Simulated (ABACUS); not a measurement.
# SiO2 (P3_221) in ABACUS: single point with r2SCAN

Aim: the single point of SiO2 with r2SCAN.

All numbers are computed with ABACUS 3.10.1; they aren't measurements. Logs are shortened: lines on timing, memory, paths and dates and some standing lists are left out, and cuts for length are marked.

### Step 1. The crystal as given

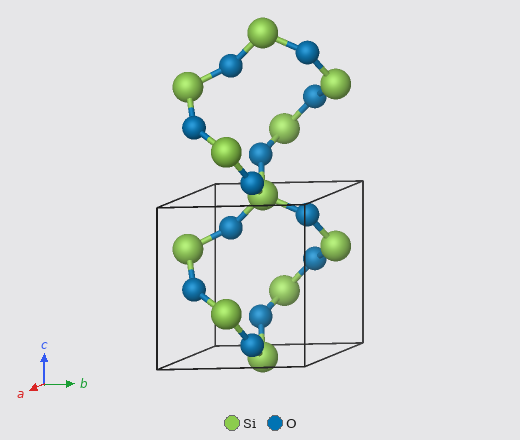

The structure, seen slightly off an axis (silicon green, oxygen blue).

The cell comes from a database or a generator and needn't be the stable form of this composition.

### Step 2. Single point, r2SCAN

run_abacus.py reads:

```python
"""ABACUS run from a structure file: ASE reads it, the script writes STRU, KPT and INPUT."""
import re
import subprocess
from ase.io import read
from ase.units import Bohr

atoms = read("SiO2.cif")
atoms = atoms[(-atoms.numbers).argsort(kind="stable")]  # ABACUS lists atoms element by element
pseudo = {'Si': 'Si_ONCV_PBE-1.2.upf', 'O': 'O_ONCV_PBE-1.2.upf'}
orbital = {}
magmoms = None
kmesh = [4, 4, 3]
params = {
    'suffix': 'SiO2',
    'calculation': 'scf',
    'basis_type': 'pw',
    'pseudo_dir': './',
    'symmetry': 1,
    'dft_functional': 'MGGA_X_R2SCAN+MGGA_C_R2SCAN',
    'ecutwfc': 97,
    'pseudo_rcut': 7,
    'nspin': 1,
    'nbands': 35,
    'ks_solver': 'dav',
    'smearing_method': 'fd',
    'smearing_sigma': 0.00367493,
    'scf_thr': 1e-08,
    'scf_nmax': 100,
    'mixing_type': 'broyden',
    'mixing_beta': 0.7,
    'cal_force': 1,
    'cal_stress': 1,
    'mixing_tau': 1,
    'out_chg': 1,
    'kpar': 4,
}

symbols = atoms.get_chemical_symbols()
elements = list(dict.fromkeys(symbols))
lines = ["ATOMIC_SPECIES"] + [f"{e} {atoms.get_masses()[symbols.index(e)]:.4f} {pseudo[e]}" for e in elements]
if orbital:
    lines += ["", "NUMERICAL_ORBITAL"] + [orbital[e] for e in elements]
lines += ["", "LATTICE_CONSTANT", f"{1 / Bohr:.10f}", "", "LATTICE_VECTORS"]
lines += [" ".join(f"{x:.10f}" for x in v) for v in atoms.cell]
lines += ["", "ATOMIC_POSITIONS", "Direct"]
for e in elements:
    lines += ["", e, "0.0", str(symbols.count(e))]
    for i, p in enumerate(atoms.get_scaled_positions(wrap=False)):
        if symbols[i] == e:
            mag = "" if magmoms is None else " mag " + " ".join(str(x) for x in (magmoms[i] if isinstance(magmoms[i], list) else [magmoms[i]]))
            lines.append(" ".join(f"{x:.10f}" for x in p) + " 1 1 1" + mag)
open("STRU", "w").write("\n".join(lines) + "\n")
open("KPT", "w").write("K_POINTS\n0\nGamma\n%d %d %d 0 0 0\n" % tuple(kmesh))
open("INPUT", "w").write("INPUT_PARAMETERS\n" + "".join(f"{k:<20s}{v}\n" for k, v in params.items()))

done = subprocess.run(['mpirun', '-np', '4', 'abacus'])
if done.returncode:
    raise SystemExit(done.returncode)
log = open("OUT.SiO2/running_scf.log").read()
print("final energy (eV):", re.findall(r"FINAL_ETOT_IS (\S+)", log))
```

SiO2.cif reads:

```cif
data_SiO2
_cell_length_a 4.91655781
_cell_length_b 4.91655781
_cell_length_c 5.43162525
_cell_angle_alpha 90.00000000
_cell_angle_beta 90.00000000
_cell_angle_gamma 120.00000000
_space_group_name_H-M_alt 'P1'
_space_group_name_Hall 'P 1'
_space_group_IT_number 1
loop_
_space_group_symop_operation_xyz
'x,y,z'
loop_
_atom_site_label
_atom_site_type_symbol
_atom_site_symmetry_multiplicity
_atom_site_Wyckoff_symbol
_atom_site_fract_x
_atom_site_fract_y
_atom_site_fract_z
_atom_site_occupancy
Si1 Si 1 a 0.4687982300 0.0000000000 0.6666666667 1
Si2 Si 1 a 0.5312017700 0.5312017700 0.0000000000 1
Si3 Si 1 a 0.0000000000 0.4687982300 0.3333333333 1
O1 O 1 a 0.7314397900 0.1445383600 0.4521804000 1
O2 O 1 a 0.8554616400 0.5869014300 0.1188470667 1
O3 O 1 a 0.4130985700 0.2685602100 0.7855137333 1
O4 O 1 a 0.2685602100 0.4130985700 0.2144862667 1
O5 O 1 a 0.5869014300 0.8554616400 0.8811529333 1
O6 O 1 a 0.1445383600 0.7314397900 0.5478196000 1
```

Potentials or basis: SG15 ONCV 1.2 PBE, plane waves.

Run with:

```
OMP_NUM_THREADS=1 python run_abacus.py > log
```

running log:

```text
ABACUS v3.10.1

               Atomic-orbital Based Ab-initio Computation at UStc

 ------------------------------------------------------------------------------------

 READING GENERAL INFORMATION
                           global_out_dir = OUT.SiO2/
                           global_in_card = INPUT
                               pseudo_dir = ./
                              orbital_dir =
                                    DSIZE = 4
                                    GSIZE = 1

 READING UNITCELL INFORMATION
                                    ntype = 2
                  lattice constant (Bohr) = 1.88973
              lattice constant (Angstrom) = 1

 READING ATOM TYPE 1
                               atom label = Si
                      L=0, number of zeta = 1
                      L=1, number of zeta = 1
                      L=2, number of zeta = 1
             number of atom for this type = 3

 READING ATOM TYPE 2
                               atom label = O
                      L=0, number of zeta = 1
                      L=1, number of zeta = 1
                      L=2, number of zeta = 1
             number of atom for this type = 6

                        TOTAL ATOM NUMBER = 9
DIRECT COORDINATES
    atom                   x                   y                   z     mag                  vx                  vy                  vz
taud_Si1            0.4687982300        0.0000000000        0.6666666667  0.0000        0.0000000000        0.0000000000        0.0000000000
taud_Si2            0.5312017700        0.5312017700        0.0000000000  0.0000        0.0000000000        0.0000000000        0.0000000000
taud_Si3            0.0000000000        0.4687982300        0.3333333333  0.0000        0.0000000000        0.0000000000        0.0000000000
taud_O1            0.7314397900        0.1445383600        0.4521804000  0.0000        0.0000000000        0.0000000000        0.0000000000
taud_O2            0.8554616400        0.5869014300        0.1188470667  0.0000        0.0000000000        0.0000000000        0.0000000000
taud_O3            0.4130985700        0.2685602100        0.7855137333  0.0000        0.0000000000        0.0000000000        0.0000000000
taud_O4            0.2685602100        0.4130985700        0.2144862667  0.0000        0.0000000000        0.0000000000        0.0000000000
taud_O5            0.5869014300        0.8554616400        0.8811529333  0.0000        0.0000000000        0.0000000000        0.0000000000
taud_O6            0.1445383600        0.7314397900        0.5478196000  0.0000        0.0000000000        0.0000000000        0.0000000000

                          Volume (Bohr^3) = 767.325
                             Volume (A^3) = 113.706

 Lattice vectors: (Cartesian coordinate: in unit of a_0)
             +4.91656                  +0                  +0
             -2.45828            +4.25786                  +0
                   +0                  +0            +5.43163
 Reciprocal vectors: (Cartesian coordinate: in unit of 2 pi/a_0)
            +0.203394            +0.11743                  -0
                   -0            +0.23486                  -0
                   +0                  -0           +0.184107
 The esolver type has been set to : ksdft_pw

                PAO radial cut off (Bohr) = 7

 Read in pseudopotential file is Si_ONCV_PBE-1.2.upf
                     pseudopotential type = NC
          exchange-correlation functional = PBE
                 nonlocal core correction = 0
                        valence electrons = 4
                                     lmax = 1
                           number of zeta = 0
                     number of projectors = 4
                           L of projector = 0
                           L of projector = 0
                           L of projector = 1
                           L of projector = 1
 XC functional updated to : MGGA_X_R2SCAN+MGGA_C_R2SCAN
          exchange-correlation functional = MGGA_X_R2SCAN+MGGA_C_R2SCAN
                PAO radial cut off (Bohr) = 7

 Read in pseudopotential file is O_ONCV_PBE-1.2.upf
                     pseudopotential type = NC
          exchange-correlation functional = PBE
                 nonlocal core correction = 0
                        valence electrons = 6
                                     lmax = 1
                           number of zeta = 0
                     number of projectors = 4
                           L of projector = 0
                           L of projector = 0
                           L of projector = 1
                           L of projector = 1
 XC functional updated to : MGGA_X_R2SCAN+MGGA_C_R2SCAN
          exchange-correlation functional = MGGA_X_R2SCAN+MGGA_C_R2SCAN
     initial pseudo atomic orbital number = 0

 SETUP THE ELECTRONS NUMBER
            electron number of element Si = 4
      total electron number of element Si = 12
             electron number of element O = 6
       total electron number of element O = 36
            AUTOSET number of electrons:  = 48
                           occupied bands = 24
                                   NBANDS = 35
                                   NLOCAL = 81

[... 71 lines left out ...]
                                       S6 = 0
               POINT GROUP IN SPACE GROUP = D_3

 SETUP K-POINTS
                                    nspin = 1
                   Input type of k points = Monkhorst-Pack(Gamma)
                                   nkstot = 48
                       right hand lattice = 1
(for reciprocal lattice: )
                             BRAVAIS TYPE = 4
                     BRAVAIS LATTICE NAME = 04. Hexagonal cell
                                    ibrav = 4
                       right hand lattice = 1
(for k-lattice: )
                             BRAVAIS TYPE = 4
                     BRAVAIS LATTICE NAME = 04. Hexagonal cell
                                    ibrav = 4
                       right hand lattice = 1
                        ROTATION MATRICES = 24
                               nkstot_ibz = 9
K-POINTS REDUCTION ACCORDING TO SYMMETRY
     IBZ    DIRECT_X    DIRECT_Y    DIRECT_Z  WEIGHT  ibz2bz
       1  0.00000000  0.00000000  0.00000000  0.0208       0
       2 -0.25000000  0.25000000  0.00000000  0.1250       1
       3  0.50000000  0.50000000  0.00000000  0.0625       2
       4  0.50000000  0.25000000  0.00000000  0.1250       5
       5  0.00000000  0.00000000  0.33333333  0.0417      16
       6 -0.25000000  0.25000000  0.33333333  0.1250      17
       7  0.50000000  0.50000000  0.33333333  0.1250      18
       8  0.25000000 -0.25000000  0.33333333  0.1250      19
       9  0.50000000  0.25000000  0.33333333  0.2500      21

                               nkstot now = 9
[... K-POINTS DIRECT COORDINATES: 9 rows ...]

           k-point number in this process = 3
       minimum distributed K point number = 2
[... stars of the k points ...]

[... K-POINTS CARTESIAN COORDINATES: 3 rows ...]

[... K-POINTS DIRECT COORDINATES: 3 rows ...]

 SETUP PLANE WAVES FOR WAVE FUNCTIONS
     energy cutoff for wavefunc (unit:Ry) = 97
              fft grid for wave functions = [ 60, 60, 72 ]
                    number of plane waves = 15143
                         number of sticks = 661

 PARALLEL PW FOR WAVE FUNCTIONS
     PROC   COLUMNS(POT)             PW
        1            661          15143
 --------------- sum -------------------
        1            661          15143

 SETUP NONLOCAL PSEUDOPOTENTIALS IN PLANE WAVE BASIS
 Si non-local projectors:
 projector 1 L=0
 projector 2 L=0
 projector 3 L=1
 projector 4 L=1
 O non-local projectors:
 projector 1 L=0
 projector 2 L=0
 projector 3 L=1
 projector 4 L=1
      TOTAL NUMBER OF NONLOCAL PROJECTORS = 72

 Init Non-Local PseudoPotential table :
 Init Non-Local-Pseudopotential done.

                                     npwx = 12399

 -------------------------------------------
 SELF-CONSISTENT
 -------------------------------------------
                                 init_chg = atomic

 PW ALGORITHM --------------- ION=   1  ELEC=   1--------------------------------

 Density error is 1.94105022408
                          Error Threshold = 0.01
----------------------------------------------------------
     Energy           Rydberg                 eV
----------------------------------------------------------
 E_KohnSham     -215.7335528503      -2935.2055685482
 E_Harris       -199.4917685413      -2714.2247562586
 E_Fermi        0.0906905230         1.2339078673
----------------------------------------------------------
[... 63 lines left out ...]
 Density error is 8.25770983552e-09
                          Error Threshold = 3.382670781e-10
----------------------------------------------------------
     Energy           Rydberg                 eV
----------------------------------------------------------
 E_KohnSham     -216.3716678043      -2943.8875679010
 E_KS(sigma->0) -216.3716678043      -2943.8875679010
 E_Harris       -216.3709735435      -2943.8781219986
 E_band         -18.0378531610       -245.4175826771
 E_one_elec     -104.2311453392      -1418.1374856796
 E_Hartree      77.7284808696        1057.5502367101
 E_xc           -50.9494248600       -693.2024879192
 E_Ewald        -138.9195784746      -1890.0978310123
 E_entropy(-TS) -0.0000000000        -0.0000000000
 E_descf        0.0000000000         0.0000000000
 E_exx          0.0000000000         0.0000000000
 E_Fermi        0.2418814548         3.2909660256
----------------------------------------------------------

 charge density convergence is achieved
 final etot is -2943.8875679 eV
 EFERMI = 3.2909660256 eV

 STATE ENERGY(eV) AND OCCUPATIONS    NSPIN == 1
 1/3 kpoint (Cartesian) = 0.0000 0.0000 0.0000 (12399 pws)
       1       -18.5096      0.0416667
       2       -17.0210      0.0416667
       3       -17.0210      0.0416667
       4       -16.3917      0.0416667
       5       -16.3683      0.0416667
       6       -16.3683      0.0416667
[... 101 lines left out ...]
      34        15.5769        0.00000
      35        15.7120        0.00000

------------------------------------------------------------------------------------------
 TOTAL-FORCE (eV/Angstrom)
------------------------------------------------------------------------------------------
                       Si1         0.0429635199         0.0000000000         0.0000000000
                       Si2        -0.0214817599        -0.0372074996         0.0000000000
                       Si3        -0.0214817599         0.0372074996         0.0000000000
                        O1         0.0524315911        -0.0769945479        -0.0645366484
                        O2         0.0404634389         0.0839043638        -0.0645366484
                        O3        -0.0928950299        -0.0069098159        -0.0645366484
                        O4         0.0404634389        -0.0839043638         0.0645366484
                        O5         0.0524315911         0.0769945479         0.0645366484
                        O6        -0.0928950299         0.0069098159         0.0645366484
------------------------------------------------------------------------------------------

----------------------------------------------------------------
 TOTAL-STRESS (KBAR)
----------------------------------------------------------------
        16.9218288367         0.0000000000         0.0000000000
        -0.0000000000        16.9218288370         0.0000000000
        -0.0000000000        -0.0000000000        14.2753398220
----------------------------------------------------------------
 TOTAL-PRESSURE: 16.039666 KBAR

 --------------------------------------------
 !FINAL_ETOT_IS -2943.8875679010434396 eV
 --------------------------------------------
```

It took 2.8 min on 4 MPI ranks of Intel Xeon Platinum 8259CL at 2.50GHz (Skylake/Cascade Lake), shared host; peak memory 1 GiB.

What came out:

```yaml
Free_energy: -2943.8876 eV
Pressure: 1.6 GPa
Largest_force: 0.113 eV/Å
Band_gap_on_the_k_mesh: 6.55 eV, indirect (least direct gap 6.83 eV)
```

Forces on the atoms (eV/Å):
```
Si   0.043  0.000  0.000
Si  -0.021 -0.037  0.000
Si  -0.021  0.037  0.000
O    0.052 -0.077 -0.065
O    0.040  0.084 -0.065
O   -0.093 -0.007 -0.065
O    0.040 -0.084  0.065
O    0.052  0.077  0.065
O   -0.093  0.007  0.065
```

Levels at points of the mesh, in eV from the valence-band top:
```csv
k point,band 20,band 21,band 22,band 23,band 24,band 25,band 26,band 27,band 28,band 29
"(0.00, 0.00, 0.00)",-1.00,-1.00,-0.67,-0.27,-0.27,6.55,10.20,10.20,10.68,10.68
"(0.50, 0.50, 0.00)",-1.09,-1.01,-0.75,-0.25,-0.01,8.96,9.71,10.58,10.60,11.42
```

Caveat: the potentials were made for another functional, which shifts forces and pressure; an odd mesh through Γ misses points on the zone boundary, where band edges often lie.
